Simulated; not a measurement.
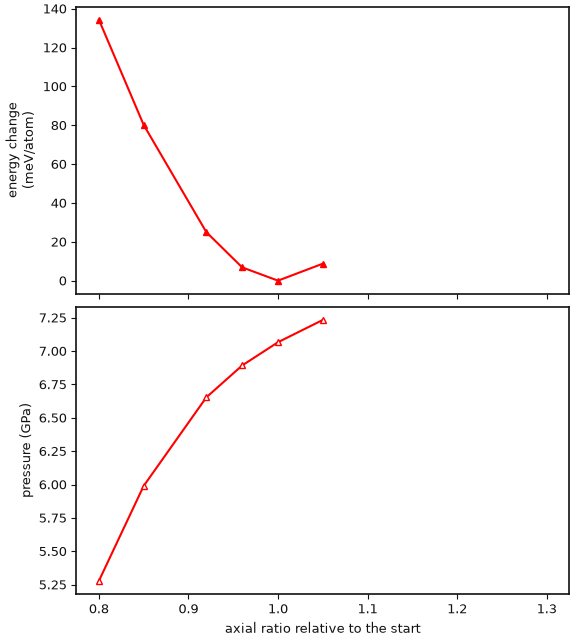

The figure shows the energy change and pressure against relative axial ratio for SnS₂, space group P-3m1 (No. 164).

The given structure:
```yaml
crystal:
  lattice:
    - [3.59830, 0.00000, 0.00000]
    - [-1.79915, 3.11622, 0.00000]
    - [0.00000, 0.00000, 5.49400]
  atoms:
    - { symbol: Sn, position: [0.00000, 0.00000, 0.00000] }
    - { symbol: S, position: [0.66667, 0.33333, 0.26390] }
    - { symbol: S, position: [0.33333, 0.66667, 0.73610] }
```

How it was computed, with an electronic-structure code: deformation of a crystal at fixed volume, lengths along the axis scaled against those across it, fractional coordinates fixed, by plane-wave density functional theory with PAW datasets, free energies less that of the undisturbed cell, pressure positive in compression; scalar-relativistic. Level: r2SCAN, no spin polarisation.

```json
{"setting": "wave cutoff", "value": "500 eV"}
{"setting": "k mesh", "value": "12×12×6"}
{"setting": "occupations", "value": "Gaussian"}
{"setting": "smearing width", "value": "0.05 eV"}
{"setting": "k shift", "value": "(0, 0, 0) (mesh steps)"}
{"setting": "start", "value": "as given"}
{"setting": "path", "value": "axial"}
{"setting": "axis direction", "value": "(0, 0, 1) (Cartesian unit vector)"}
```

The points at relative axial ratio 1.10, 1.20 and 1.30 are left out of the plot. What values does the calculation give there?

```json
{"axial ratio relative to the start": "1.10", "energy change (meV/atom)": "38", "pressure (GPa)": "7.388"}
{"axial ratio relative to the start": "1.20", "energy change (meV/atom)": "159", "pressure (GPa)": "7.803"}
{"axial ratio relative to the start": "1.30", "energy change (meV/atom)": "361", "pressure (GPa)": "8.543"}
```

Note: reference crystal is not relaxed; the atomic fractions, and in a volume scan the shape, are frozen while scaling, which makes layered, chain and framework solids too stiff.

Run times: 9 of the runs behind this (r2SCAN single point; inputs of 3 atoms) took 14 to 31 s of wall time each (median 21 s), on one thread of AMD EPYC 7R43 (Zen 3). Launch command: `dft run input.yaml --threads 1 --pin off --max-ram 2560MiB --backend cpu --events-out ev --progress --plain --runs-dir out`. The hosts were shared, so the times are rough. The program was a development build.
